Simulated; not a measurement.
# Molecular dynamics, with input and output: TlF (part 3 of 3)

The same run, continued: TlF (I4/mmm, 16 atoms in the cell); DFT PBEsol, scalar-relativistic, plane waves, PAW, no spin polarisation; cutoff 420 eV, 2×2×2 k-mesh, Fermi–Dirac smearing of 0.1551 eV. The structure derives from an entry of the Crystallography Open Database. Some settings of this run were made unusual or wrong on purpose.

Geometry of the input (Å; fractional positions):
```
0.0000  -7.6899  0.0000
7.6899  0.0000  0.0000
-3.8450  3.8450  6.2349
Tl 0.5000  0.0000  0.0000
Tl 0.5000  0.5000  0.0000
Tl 0.5000  -0.0000  0.5000
Tl 0.0000  0.0000  0.0000
Tl 0.5000  0.5000  0.5000
Tl 0.0000  0.5000  0.0000
Tl -0.0000  -0.0000  0.5000
Tl -0.0000  0.5000  0.5000
F  0.7500  0.2500  0.5000
F  0.7500  0.7500  0.5000
F  0.7500  0.2500  0.0000
F  0.2500  0.2500  0.5000
F  0.7500  0.7500  0.0000
F  0.2500  0.7500  0.5000
F  0.2500  0.2500  0.0000
F  0.2500  0.7500  0.0000
```

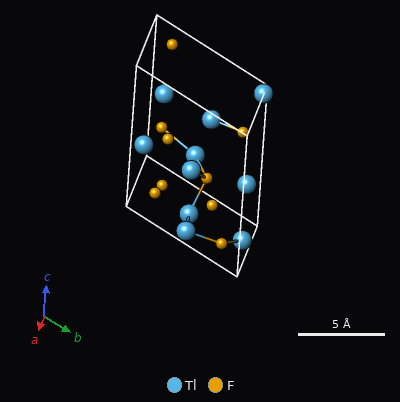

**Figure 1.** The geometry at step 22 of the log (ball-and-stick view of the cell of the calculation, seen at an oblique angle; bonded neighbours outside the cell are drawn too).

Trajectory as extended XYZ, continued:
```
16
Lattice="0.0000 -7.6899 0.0000 7.6899 0.0000 0.0000 -3.8450 3.8450 6.2349" Properties=species:S:1:pos:R:3:forces:R:3 step=14 time_fs=112.0 energy=-96770.99506 temperature=1627.1 pressure_GPa=3.19
Tl   -0.4386   -4.0498    0.4782    0.2809  -0.1826  -1.0003
Tl    3.6690   -3.9978    0.1957    0.8363  -0.3772  -0.1988
Tl   -2.0937   -2.0825    2.8290    0.3325   0.4657   1.1125
Tl    0.0190   -0.4500   -0.1783   -0.0899   0.2959  -0.0765
Tl    2.1304   -1.6444    2.5486   -0.3337   0.4383   0.8614
Tl    3.8175    0.4666    0.3770    0.1511  -0.4745  -0.0383
Tl   -1.4001    1.9834    3.0795    0.5651  -0.1789   0.0489
Tl    2.0302    2.1014    3.1012   -0.3737  -0.7380   1.4552
F     0.2069   -3.2450    2.5505    0.3055   0.1074   0.5672
F     3.4609   -3.8615    2.8674    0.5978   0.4647  -0.6192
F     1.3518   -5.8613    1.0007   -0.0708   0.3639  -1.1169
F    -0.1263   -0.2203    2.1211   -0.2350  -0.2260   0.6488
F     6.0249   -6.3796    0.3249    0.0096   0.1967  -0.0118
F     4.5302    0.6858    2.9081   -0.9089  -0.5403  -0.2726
F     2.0091   -2.6242    0.4659   -0.8392   0.4509  -0.6324
F     5.1398   -1.7445    0.6504   -0.2277  -0.0660  -0.7272
16
Lattice="0.0000 -7.6899 0.0000 7.6899 0.0000 0.0000 -3.8450 3.8450 6.2349" Properties=species:S:1:pos:R:3:forces:R:3 step=16 time_fs=128.0 energy=-96770.74062 temperature=1606.3 pressure_GPa=3.39
Tl   -0.4899   -4.0911    0.5329    0.1988  -0.0281  -1.7406
Tl    3.6487   -4.0376    0.2177    0.5196   0.0640  -0.5590
Tl   -2.0915   -2.1060    2.8218   -0.0746   0.7791   0.6178
Tl    0.0232   -0.5055   -0.2036   -0.1829   0.2942  -0.0439
Tl    2.1576   -1.5791    2.4860   -0.4353   0.2601   0.5001
Tl    3.7966    0.5218    0.3878    0.4586  -0.4211   0.0280
Tl   -1.3173    1.9818    3.0711    0.7963  -0.2565   0.1440
Tl    2.0509    2.0942    3.1232   -0.0387  -0.4872   1.2973
F     0.0051   -3.1527    2.5107    0.9210   0.1956   1.0222
F     3.4194   -3.7827    2.5823    0.3040   0.0764  -0.0850
F     1.2138   -5.7754    1.0415    0.1434   0.1560  -0.8895
F    -0.1266   -0.3632    2.1178   -0.1927  -0.0834   0.5007
F     6.1373   -6.3484    0.4116   -0.5717  -0.1769   0.0077
F     4.5114    0.9209    3.2342   -1.2129  -0.6662  -0.3450
F     1.9367   -2.6335    0.3703   -0.5558   0.4281  -0.2914
F     5.0217   -1.5940    0.5544   -0.0770  -0.1339  -0.1632
16
Lattice="0.0000 -7.6899 0.0000 7.6899 0.0000 0.0000 -3.8450 3.8450 6.2349" Properties=species:S:1:pos:R:3:forces:R:3 step=17 time_fs=136.0 energy=-96770.60494 temperature=1596.1 pressure_GPa=3.29
Tl   -0.5153   -4.1127    0.5535    0.1827   0.3133  -1.7716
Tl    3.6410   -4.0583    0.2269    0.2647   0.3059  -1.2769
Tl   -2.0903   -2.1149    2.8213   -0.3774   0.9913   0.5004
Tl    0.0246   -0.5327   -0.2168   -0.2075   0.2664   0.0336
Tl    2.1696   -1.5442    2.4564   -0.4708   0.1783   0.3304
Tl    3.7878    0.5483    0.3935    0.4639  -0.4149   0.0211
Tl   -1.2708    1.9802    3.0674    0.2336  -0.6399   0.2713
Tl    2.0611    2.0880    3.1408    0.0652  -0.3083   0.9428
F    -0.0580   -3.0943    2.5384    1.1894  -0.1608   0.9114
F     3.4163   -3.7341    2.4248    0.0793  -0.1177   0.7281
F     1.1472   -5.7217    1.0142    0.4068  -0.0031  -0.5051
F    -0.1366   -0.4428    2.1428   -0.1777   0.1240   0.3185
F     6.1711   -6.3381    0.4563   -0.7575  -0.3268   0.0214
F     4.4396    1.0064    3.3849   -0.6687  -0.3008  -0.4147
F     1.8682   -2.6159    0.3037   -0.2658   0.3063  -0.0944
F     4.9555   -1.5224    0.4927    0.0398  -0.2132  -0.0164
16
Lattice="0.0000 -7.6899 0.0000 7.6899 0.0000 0.0000 -3.8450 3.8450 6.2349" Properties=species:S:1:pos:R:3:forces:R:3 step=18 time_fs=144.0 energy=-96770.25407 temperature=1492.6 pressure_GPa=3.36
Tl   -0.5408   -4.1338    0.5692    0.1048   0.7838  -1.6173
Tl    3.6339   -4.0785    0.2325    0.1281   0.3495  -2.4916
Tl   -2.0903   -2.1209    2.8223   -0.5866   1.1186   0.4299
Tl    0.0254   -0.5597   -0.2303   -0.2103   0.2188   0.0920
Tl    2.1804   -1.5080    2.4272   -0.5282   0.0919   0.2142
Tl    3.7802    0.5741    0.3993    0.4016  -0.3820   0.0031
Tl   -1.2227    1.9765    3.0644   -0.2420  -0.8832   0.4432
Tl    2.0718    2.0807    3.1617    0.0865  -0.1700   0.6737
F    -0.0834   -3.0398    2.5966    1.3638  -0.6410   0.6852
F     3.4157   -3.6882    2.2879   -0.1551  -0.0732   1.9677
F     1.0924   -5.6669    0.9696    0.7024  -0.2092  -0.1889
F    -0.1527   -0.5200    2.1789   -0.1687   0.4024   0.1245
F     6.1808   -6.3384    0.5027   -0.8640  -0.4114   0.0354
F     4.3443    1.0839    3.5252   -0.1834  -0.0568  -0.5129
F     1.7895   -2.5879    0.2326   -0.0145   0.2000   0.1062
F     4.8892   -1.4563    0.4291    0.1657  -0.3382   0.0357
16
Lattice="0.0000 -7.6899 0.0000 7.6899 0.0000 0.0000 -3.8450 3.8450 6.2349" Properties=species:S:1:pos:R:3:forces:R:3 step=19 time_fs=152.0 energy=-96769.88820 temperature=1388.8 pressure_GPa=3.44
Tl   -0.5665   -4.1530    0.5803   -0.0112   1.1973  -1.3851
Tl    3.6271   -4.0981    0.2305    0.0476   0.3283  -3.3198
Tl   -2.0920   -2.1236    2.8246   -0.4904   1.0588   0.3444
Tl    0.0256   -0.5867   -0.2438   -0.2011   0.1855   0.1054
Tl    2.1899   -1.4707    2.3980   -0.6092  -0.0068   0.1530
Tl    3.7736    0.5994    0.4053    0.3050  -0.3405  -0.0202
Tl   -1.1740    1.9701    3.0627   -0.4518  -0.9473   0.5780
Tl    2.0830    2.0727    3.1852   -0.0274  -0.0356   0.5056
F    -0.0645   -3.0051    2.6788    1.2529  -0.9927   0.4960
F     3.4100   -3.6437    2.2124   -0.3219   0.0673   2.7780
F     1.0595   -5.6176    0.9177    0.9267  -0.3976  -0.0236
F    -0.1747   -0.5858    2.2199   -0.1602   0.6823  -0.0397
F     6.1623   -6.3522    0.5514   -0.8636  -0.3831   0.0496
F     4.2407    1.1615    3.6521    0.1521  -0.0181  -0.5412
F     1.7084   -2.5526    0.1632    0.1774   0.1048   0.2863
F     4.8268   -1.3997    0.3652    0.2753  -0.5024   0.0334
16
Lattice="0.0000 -7.6899 0.0000 7.6899 0.0000 0.0000 -3.8450 3.8450 6.2349" Properties=species:S:1:pos:R:3:forces:R:3 step=20 time_fs=160.0 energy=-96769.81269 temperature=1417.9 pressure_GPa=3.23
Tl   -0.5929   -4.1690    0.5875   -0.0257   1.3605  -1.1214
Tl    3.6202   -4.1172    0.2183   -0.1339   0.6146  -2.6588
Tl   -2.0953   -2.1231    2.8280   -0.0987   0.8320   0.2590
Tl    0.0252   -0.6138   -0.2573   -0.2053   0.2225   0.0766
Tl    2.1978   -1.4323    2.3684   -0.7021  -0.1271   0.1334
Tl    3.7679    0.6242    0.4115    0.2060  -0.3649  -0.0545
Tl   -1.1255    1.9606    3.0627   -0.4653  -0.9046   0.6559
Tl    2.0943    2.0644    3.2108   -0.3696   0.1610   0.3341
F    -0.0039   -3.0022    2.7795    0.8360  -1.0505   0.3421
F     3.3936   -3.5957    2.2264   -0.3061  -0.0886   2.1141
F     1.0562   -5.5802    0.8637    0.9467  -0.4500  -0.0022
F    -0.2026   -0.6310    2.2607   -0.1392   0.8412  -0.1373
F     6.1148   -6.3789    0.6030   -0.7301  -0.2251   0.0577
F     4.1394    1.2404    3.7644    0.5189  -0.1530  -0.4523
F     1.6310   -2.5129    0.1015    0.3361  -0.0169   0.4359
F     4.7718   -1.3581    0.3007    0.3324  -0.6513   0.0176
16
Lattice="0.0000 -7.6899 0.0000 7.6899 0.0000 0.0000 -3.8450 3.8450 6.2349" Properties=species:S:1:pos:R:3:forces:R:3 step=21 time_fs=168.0 energy=-96769.83543 temperature=1505.8 pressure_GPa=2.88
Tl   -0.6202   -4.1814    0.5914    0.1614   1.2214  -0.8695
Tl    3.6128   -4.1349    0.1976   -0.3612   1.0776  -1.4002
Tl   -2.0990   -2.1201    2.8324    0.3129   0.5560   0.2120
Tl    0.0241   -0.6410   -0.2710   -0.2531   0.3789   0.0282
Tl    2.2037   -1.3933    2.3384   -0.7849  -0.2825   0.1504
Tl    3.7626    0.6487    0.4176    0.0907  -0.5317  -0.1249
Tl   -1.0771    1.9481    3.0648   -0.3901  -0.8203   0.6995
Tl    2.1049    2.0563    3.2382   -0.9699   0.4264   0.0611
F     0.0860   -3.0339    2.8943    0.3402  -0.8270   0.1667
F     3.3665   -3.5493    2.3104   -0.1912  -0.4101   0.8808
F     1.0840   -5.5565    0.8081    0.7174  -0.3091  -0.0554
F    -0.2359   -0.6496    2.2982   -0.0801   0.8079  -0.1466
F     6.0419   -6.4139    0.6580   -0.4480   0.0195   0.0603
F     4.0523    1.3166    3.8651    1.0418  -0.4007  -0.2478
F     1.5624   -2.4727    0.0523    0.4974  -0.1958   0.5666
F     4.7261   -1.3368    0.2349    0.3165  -0.7104   0.0188
16
Lattice="0.0000 -7.6899 0.0000 7.6899 0.0000 0.0000 -3.8450 3.8450 6.2349" Properties=species:S:1:pos:R:3:forces:R:3 step=22 time_fs=176.0 energy=-96769.71217 temperature=1533.2 pressure_GPa=2.62
Tl   -0.6478   -4.1903    0.5927    0.4753   0.9209  -0.6813
Tl    3.6040   -4.1499    0.1721   -0.5384   1.4184  -0.5575
Tl   -2.1018   -2.1153    2.8375    0.5369   0.3125   0.1941
Tl    0.0222   -0.6678   -0.2850   -0.3514   0.6493  -0.0121
Tl    2.2074   -1.3540    2.3080   -0.8252  -0.4818   0.2027
Tl    3.7574    0.6722    0.4235   -0.1176  -0.8602  -0.2586
Tl   -1.0284    1.9327    3.0690   -0.3188  -0.7300   0.7323
Tl    2.1128    2.0493    3.2665   -1.5488   0.6568  -0.2780
F     0.1897   -3.0937    3.0180   -0.0529  -0.4832  -0.0162
F     3.3324   -3.5151    2.4260   -0.0820  -0.5742   0.0706
F     1.1362   -5.5423    0.7491    0.3582  -0.0584  -0.0991
F    -0.2727   -0.6422    2.3319    0.0226   0.6533  -0.0836
F     5.9522   -6.4492    0.7166    0.0014   0.2824   0.0752
F     3.9970    1.3818    3.9605    1.5125  -0.6305  -0.0384
F     1.5083   -2.4377    0.0204    0.6834  -0.4255   0.7004
F     4.6896   -1.3384    0.1678    0.2449  -0.6497   0.0497
16
Lattice="0.0000 -7.6899 0.0000 7.6899 0.0000 0.0000 -3.8450 3.8450 6.2349" Properties=species:S:1:pos:R:3:forces:R:3 step=23 time_fs=184.0 energy=-96769.48017 temperature=1502.6 pressure_GPa=2.41
Tl   -0.6747   -4.1967    0.5920    0.7688   0.6360  -0.5790
Tl    3.5932   -4.1610    0.1441   -0.6620   1.6139  -0.1629
Tl   -2.1031   -2.1094    2.8433    0.5633   0.1240   0.1789
Tl    0.0192   -0.6934   -0.2994   -0.4533   0.9421  -0.0209
Tl    2.2087   -1.3150    2.2773   -0.8046  -0.7085   0.2791
Tl    3.7517    0.6938    0.4288   -0.4847  -1.2899  -0.4683
Tl   -0.9793    1.9146    3.0756   -0.3176  -0.6421   0.7640
Tl    2.1162    2.0441    3.2949   -1.5881   0.7235  -0.4764
F     0.2947   -3.1712    3.1446   -0.3100  -0.1858  -0.1522
F     3.2946   -3.4988    2.5472    0.0214  -0.5448  -0.3083
F     1.2018   -5.5296    0.6851    0.0244   0.1751  -0.0907
F    -0.3099   -0.6130    2.3638    0.1378   0.4770   0.0126
F     5.8599   -6.4762    0.7794    0.6074   0.5131   0.1280
F     3.9899    1.4281    4.0574    1.4640  -0.6951  -0.0648
F     1.4752   -2.4158    0.0107    0.8678  -0.6289   0.8556
F     4.6601   -1.3614    0.1004    0.1654  -0.5096   0.1054
16
Lattice="0.0000 -7.6899 0.0000 7.6899 0.0000 0.0000 -3.8450 3.8450 6.2349" Properties=species:S:1:pos:R:3:forces:R:3 step=24 time_fs=192.0 energy=-96769.23887 temperature=1459.1 pressure_GPa=2.19
Tl   -0.7000   -4.2014    0.5896    0.9620   0.4454  -0.5427
Tl    3.5802   -4.1674    0.1148   -0.7432   1.7329  -0.0174
Tl   -2.1027   -2.1030    2.8499    0.4778  -0.0080   0.1562
Tl    0.0147   -0.7168   -0.3143   -0.4714   1.1160   0.0257
Tl    2.2076   -1.2771    2.2466   -0.7379  -0.9254   0.3621
Tl    3.7443    0.7120    0.4327   -0.8722  -1.6891  -0.7219
Tl   -0.9298    1.8940    3.0848   -0.4070  -0.5430   0.7996
Tl    2.1148    2.0410    3.3225   -1.0648   0.6785  -0.4393
F     0.3924   -3.2570    3.2698   -0.4657  -0.0007  -0.2121
F     3.2565   -3.5001    2.6615    0.1436  -0.4106  -0.4630
F     1.2700   -5.5108    0.6163   -0.2136   0.3159  -0.0429
F    -0.3436   -0.5673    2.3970    0.2352   0.2991   0.1055
F     5.7851   -6.4871    0.8481    1.1750   0.6647   0.1992
F     4.0310    1.4527    4.1548    0.8976  -0.6392  -0.3955
F     1.4697   -2.4140    0.0289    0.9635  -0.6789   1.0157
F     4.6352   -1.4018    0.0347    0.1211  -0.3576   0.1708
16
Lattice="0.0000 -7.6899 0.0000 7.6899 0.0000 0.0000 -3.8450 3.8450 6.2349" Properties=species:S:1:pos:R:3:forces:R:3 step=26 time_fs=208.0 energy=-96768.97662 temperature=1456.1 pressure_GPa=1.78
Tl   -0.7433   -4.2072    0.5794    1.0374   0.2980  -0.5222
Tl    3.5462   -4.1644    0.0539   -0.7223   1.8528   0.0007
Tl   -2.0978   -2.0899    2.8648    0.2454  -0.1265   0.1064
Tl    0.0014   -0.7552   -0.3446   -0.2088   0.9058   0.2024
Tl    2.1986   -1.2077    2.1867   -0.5452  -1.2056   0.5889
Tl    3.7210    0.7336    0.4338   -0.4503  -1.8413  -0.9570
Tl   -0.8314    1.8468    3.1113   -0.7802  -0.1738   0.9489
Tl    2.1040    2.0408    3.3762   -0.0096   0.6721  -0.2041
F     0.5457   -3.4318    3.5088   -0.5949   0.1625  -0.1361
F     3.1966   -3.5381    2.8512    0.4525  -0.0905  -0.5028
F     1.3855   -5.4398    0.4710   -0.4441   0.2333   0.0371
F    -0.3875   -0.4500    2.4783    0.3772  -0.2383   0.1608
F     5.7506   -6.4432    1.0096    0.8480   0.5271  -0.0471
F     4.1862    1.4417    4.3053    0.0037  -0.5504  -0.9126
F     1.5516   -2.4726    0.1701    0.6244  -0.2622   0.9460
F     4.5958   -1.5173   -0.0827    0.1669  -0.1630   0.2908
16
Lattice="0.0000 -7.6899 0.0000 7.6899 0.0000 0.0000 -3.8450 3.8450 6.2349" Properties=species:S:1:pos:R:3:forces:R:3 step=27 time_fs=216.0 energy=-96768.89752 temperature=1468.7 pressure_GPa=1.79
Tl   -0.7609   -4.2087    0.5718    0.9743   0.2984  -0.5063
Tl    3.5253   -4.1545    0.0226   -0.5573   1.8169  -0.0276
Tl   -2.0940   -2.0837    2.8731    0.1410  -0.1453   0.0943
Tl   -0.0067   -0.7706   -0.3595   -0.0749   0.6379   0.1751
Tl    2.1914   -1.1772    2.1582   -0.4127  -1.1895   0.8364
Tl    3.7061    0.7362    0.4300    0.1178  -1.6043  -0.9215
Tl   -0.7838    1.8213    3.1291   -1.0062   0.1571   1.1111
Tl    2.0976    2.0437    3.4028    0.2861   0.6723  -0.1383
F     0.5961   -3.5151    3.6244   -0.5884   0.2421  -0.0405
F     3.1854   -3.5648    2.9240    0.5900   0.0499  -0.4438
F     1.4246   -5.3899    0.3973   -0.5219   0.0349   0.0467
F    -0.3927   -0.3960    2.5282    0.4368  -0.6557   0.0843
F     5.7822   -6.3921    1.0944    0.2110   0.2965  -0.4113
F     4.2717    1.4081    4.3401   -0.0814  -0.4323  -0.7596
F     1.6290   -2.5201    0.2921    0.2601  -0.0679   0.5573
F     4.5830   -1.5863   -0.1298    0.2256  -0.1109   0.3438
16
Lattice="0.0000 -7.6899 0.0000 7.6899 0.0000 0.0000 -3.8450 3.8450 6.2349" Properties=species:S:1:pos:R:3:forces:R:3 step=28 time_fs=224.0 energy=-96768.73689 temperature=1436.5 pressure_GPa=2.04
Tl   -0.7759   -4.2094    0.5625    0.8948   0.3421  -0.4974
Tl    3.5022   -4.1388   -0.0095   -0.2639   1.6564  -0.0709
Tl   -2.0896   -2.0778    2.8818    0.0416  -0.1607   0.0972
Tl   -0.0152   -0.7842   -0.3741    0.0081   0.3701   0.0457
Tl    2.1827   -1.1498    2.1317   -0.2526  -0.9753   1.2423
Tl    3.6914    0.7339    0.4233    0.5281  -1.2863  -0.9087
Tl   -0.7385    1.7958    3.1507   -1.2298   0.5173   1.2944
Tl    2.0921    2.0488    3.4295    0.5218   0.6338  -0.0987
F     0.6282   -3.5920    3.7407   -0.5409   0.3488   0.0658
F     3.1933   -3.5904    2.9837    0.6673   0.1592  -0.3407
F     1.4473   -5.3379    0.3239   -0.6197  -0.2082   0.0468
F    -0.3836   -0.3625    2.5818    0.4720  -1.0757  -0.0489
F     5.8212   -6.3303    1.1672   -0.2899   0.0488  -0.7609
F     4.3561    1.3596    4.3507   -0.0772  -0.2440  -0.4651
F     1.7163   -2.5707    0.4346   -0.1407  -0.0634   0.0086
F     4.5774   -1.6602   -0.1666    0.2808  -0.0630   0.3906
16
Lattice="0.0000 -7.6899 0.0000 7.6899 0.0000 0.0000 -3.8450 3.8450 6.2349" Properties=species:S:1:pos:R:3:forces:R:3 step=29 time_fs=232.0 energy=-96768.53110 temperature=1377.3 pressure_GPa=2.42
Tl   -0.7883   -4.2090    0.5515    0.8310   0.4213  -0.5047
Tl    3.4781   -4.1178   -0.0422    0.1019   1.3393  -0.1438
Tl   -2.0851   -2.0723    2.8909   -0.0560  -0.1782   0.1139
Tl   -0.0238   -0.7970   -0.3888    0.0577   0.1636  -0.1090
Tl    2.1731   -1.1249    2.1087   -0.1065  -0.5433   1.7391
Tl    3.6780    0.7277    0.4138    0.7644  -0.9438  -0.9526
Tl   -0.6962    1.7714    3.1766   -1.4608   0.7040   1.3538
Tl    2.0880    2.0558    3.4563    0.7573   0.5768  -0.0784
F     0.6430   -3.6587    3.8611   -0.4694   0.4643   0.1608
F     3.2232   -3.6111    3.0331    0.6597   0.2118  -0.1993
F     1.4501   -5.2920    0.2508   -0.7176  -0.4344   0.0451
F    -0.3589   -0.3637    2.6347    0.4609  -1.2830  -0.1798
F     5.8513   -6.2659    1.2162   -0.5599  -0.1807  -0.9366
F     4.4392    1.3025    4.3463   -0.0542  -0.0494  -0.1970
F     1.8005   -2.6242    0.5797   -0.5268  -0.2607  -0.5333
F     4.5809   -1.7373   -0.1911    0.3183  -0.0075   0.4217
16
Lattice="0.0000 -7.6899 0.0000 7.6899 0.0000 0.0000 -3.8450 3.8450 6.2349" Properties=species:S:1:pos:R:3:forces:R:3 step=30 time_fs=240.0 energy=-96768.40828 temperature=1354.1 pressure_GPa=2.69
Tl   -0.7984   -4.2074    0.5388    0.7976   0.5112  -0.5216
Tl    3.4538   -4.0924   -0.0759    0.4222   0.8728  -0.2530
Tl   -2.0807   -2.0673    2.9005   -0.1555  -0.1989   0.1400
Tl   -0.0323   -0.8095   -0.4040    0.1015   0.0433  -0.2162
Tl    2.1631   -1.1013    2.0906   -0.0413  -0.1002   2.0809
Tl    3.6668    0.7186    0.4012    0.8958  -0.6059  -1.0394
Tl   -0.6577    1.7489    3.2070   -1.7214   0.5691   1.1649
Tl    2.0862    2.0648    3.4833    1.0042   0.5397  -0.0806
F     0.6427   -3.7111    3.9884   -0.3947   0.5461   0.2245
F     3.2752   -3.6253    3.0767    0.5693   0.1878  -0.0326
F     1.4294   -5.2596    0.1781   -0.7566  -0.5998   0.0417
F    -0.3188   -0.4069    2.6825    0.4107  -1.1190  -0.2492
F     5.8636   -6.2066    1.2353   -0.6112  -0.3716  -0.8581
F     4.5218    1.2429    4.3353   -0.0255   0.1070  -0.0280
F     1.8686   -2.6870    0.7093   -0.8326  -0.4460  -0.7984
F     4.5948   -1.8157   -0.2022    0.3374   0.0645   0.4249
```

What the run reported:

| quantity | value |
| --- | --- |
| outcome | finished |
| mean temperature over the second half | 1477 K |
| trajectory | 30 steps, 240 fs |
| ensemble | nvt_nose_hoover |
| temperature in the input | 1800.0 K |
| time step | 8.0 fs |
| space group of the start (tolerance 0.01 Å) | I4/mmm (139) |
| electrons treated | 160 |
| potential energy (free energy of the electrons) (last step) | −96768.4083 eV |
| Fermi energy (last step) | 5.867 eV |
| pressure (without the kinetic term) (last step) | 1.88 GPa |
| largest force (length of the vector) (last step) | 2.155 eV/Å |
| wall time | 3.3 min (CPU time 13 min) |
| peak memory | 1 GiB |

Some settings of this run were drawn to be unusual or wrong. It finished; results that depend on the unusual settings are not reference values. The k-point mesh is coarse (a preliminary or cheap run), so energies and forces are approximate. The program warns: the SCF threshold is looser than advised for the printed stress. So short a trajectory is not equilibrated.
